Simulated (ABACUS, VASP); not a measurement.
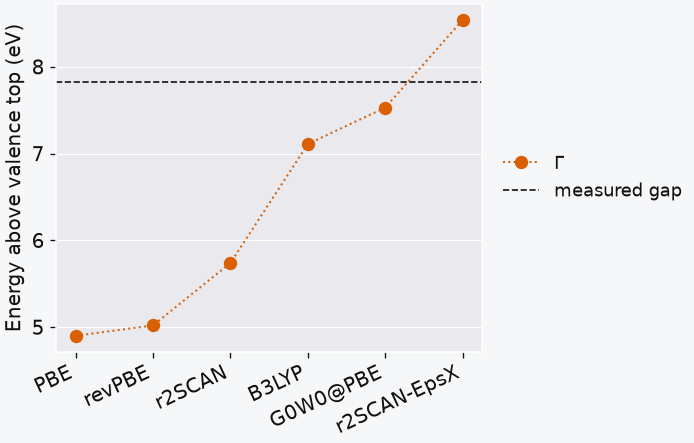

Lowest conduction level at Γ, counted from the valence-band top at Γ, by several methods on one cell of rocksalt MgO, space group Fm-3m, 2 atoms in the primitive cell; cubic a = 4.194 Å. All runs are without spin-orbit coupling and carry no moments. The cell is at 7 GPa in PBE. The dashed line is the measured gap, 7.83 eV (arXiv:0908.1581).

### How far does each method lie from the measured gap?

The misses are −2.93 eV for PBE, −2.81 eV for revPBE, −2.09 eV for r2SCAN, −0.72 eV for B3LYP, −0.30 eV for G0W0@PBE and +0.71 eV for r2SCAN-EpsX. G0W0@PBE is closest on these settings. The measured value also holds zero-point and thermal shifts, which these runs lack.

### How do the methods rank at Γ?

From low to high: PBE 4.90, revPBE 5.02, r2SCAN 5.74, B3LYP 7.11, G0W0@PBE 7.53, r2SCAN-EpsX 8.54 eV.

```csv
method,program,Γ (eV)
PBE,ABACUS,4.90
revPBE,ABACUS,5.02
r2SCAN,VASP,5.74
B3LYP,VASP,7.11
G0W0@PBE,VASP,7.53
r2SCAN-EpsX,VASP,8.54
```

Settings. PBE: PseudoDojo NC SR 0.4.1 PBE standard, 11×11×11 k mesh, 1143 eV cutoff, Fermi-Dirac smearing of 0.05 eV (ABACUS 3.10.1). revPBE: GBRV ultrasoft 1.5 PBE, 9×9×9 k mesh, 544 eV cutoff, Fermi-Dirac smearing of 0.05 eV (ABACUS 3.10.1). r2SCAN: VASP PAW PBE potentials, release 64 (Mg, O), 12×12×12 k mesh, 520 eV cutoff, Gaussian smearing of 0.02 eV (VASP). B3LYP: B3LYP with TS dispersion, VASP PAW PBE potentials, release 64 (Mg, O_s), 6×6×6 k mesh in the self-consistent step, 400 eV cutoff, tetrahedron occupations (VASP 6.6.1). G0W0@PBE: PBE, VASP PAW PBE potentials, release 64 (Mg_GW, O_GW), 6×6×6 k mesh, 500 eV cutoff, Gaussian smearing of 0.01 eV (VASP 6.6.1), G0W0 with GW iterations 1, cutoff of the response function 200 eV, frequency points 50 and empty bands 118. r2SCAN-EpsX: a hybrid whose share of exact exchange is set to 1/ε∞, VASP PAW PBE potentials, release 64 (Mg, O), 8×8×8 k mesh, 520 eV cutoff, Gaussian smearing of 0.02 eV (VASP 6.6.1).

These are six of the 36 methods that were run on this cell. Runs that lie over 0.07 eV from the median of the programs for their method weren't drawn. The runs come from different programs and meshes, which adds differences of its own. The cell is a database's computed one. LDA, GGA and most meta-GGA functionals understate gaps. r2SCAN, B3LYP and r2SCAN-EpsX: the PAW data sets were made with another functional. revPBE: the potentials were made for another functional. B3LYP: the k mesh is coarse, so the values aren't converged, least of all with exact exchange. G0W0@PBE: the k mesh is coarse, so the values aren't converged. G0W0@PBE: bands, screening cutoff and mesh are small and nothing is extrapolated, so the quasiparticle values aren't converged. The GW values are at finite bands, cutoffs and mesh, short of the basis limit.

Wall times: PBE equation of state in ABACUS, 4.7 s on 4 MPI ranks; revPBE band structure in ABACUS, 6 s on 4 MPI ranks. Between them, the runs used 1 to 4 MPI ranks of various AMD EPYC and Intel Xeon processors. The hosts were shared with other jobs, which can slow a run.
